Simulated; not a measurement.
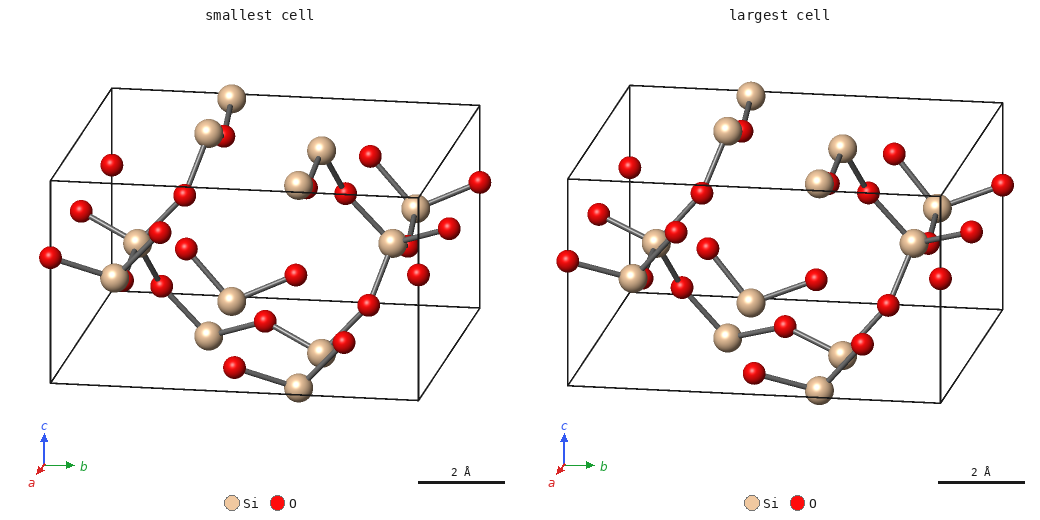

SiO2, space group Ama2 (No. 40), relaxed (cell and atoms, zero pressure) with four choices of dispersion term on top of PBEsol; the smallest and the largest of the relaxed conventional cells are drawn to one scale (sticks follow a distance rule). The start was a structure listed in the Materials Project. It needn't be the stable form of this composition.

Alike in all runs: unnamed code; functional PBEsol; potentials built-in PAW; cutoff 420 eV; k mesh 4 × 6 × 6 on the run's cell of 12 atoms; occupations fermi-dirac, width 0.05 eV; no spin polarisation; no spin-orbit coupling.

```tsv
level	volume (Å³/atom)	a (Å)	b (Å)	c (Å)	gap (eV)
D4	?	?	?	?	?
none	15.34	8.329	8.832	5.006	5.70
D3(BJ)	14.67	8.233	8.719	4.904	5.80
D3(BJ)-ATM	14.73	8.242	8.730	4.914	5.79
```

### Fill in the row of D4.

Volume 14.88 Å³/atom; a 8.262 Å; b 8.756 Å; c 4.936 Å; gap 5.77 eV. That is between D3(BJ)-ATM and none in volume.

### Order the levels by the relaxed volume, smallest first.

D3(BJ) (14.67 Å³/atom), D3(BJ)-ATM (14.73 Å³/atom), D4 (14.88 Å³/atom), none (15.34 Å³/atom). Rows within a few tenths of a per cent can't be told apart.

Gaps are the least found on the k-mesh, which can miss the band edges.

Caveat: the plane-wave basis is chosen anew once the cell has moved, so the energies of steps on either side of that aren't comparable; semilocal functionals give gaps below the measured ones.

Cost: 4 timed runs behind this (inputs of 12 atoms) took 47 to 78 s of wall time each, on 4 threads of Arm Neoverse V2. Among them: PBEsol cell relaxation, 47 s; PBEsol+D4 cell relaxation, 56 s; PBEsol+D3(BJ) cell relaxation, 70 s. This isn't a like-for-like benchmark. The hosts were shared, so the times are rough. The program was a development build.
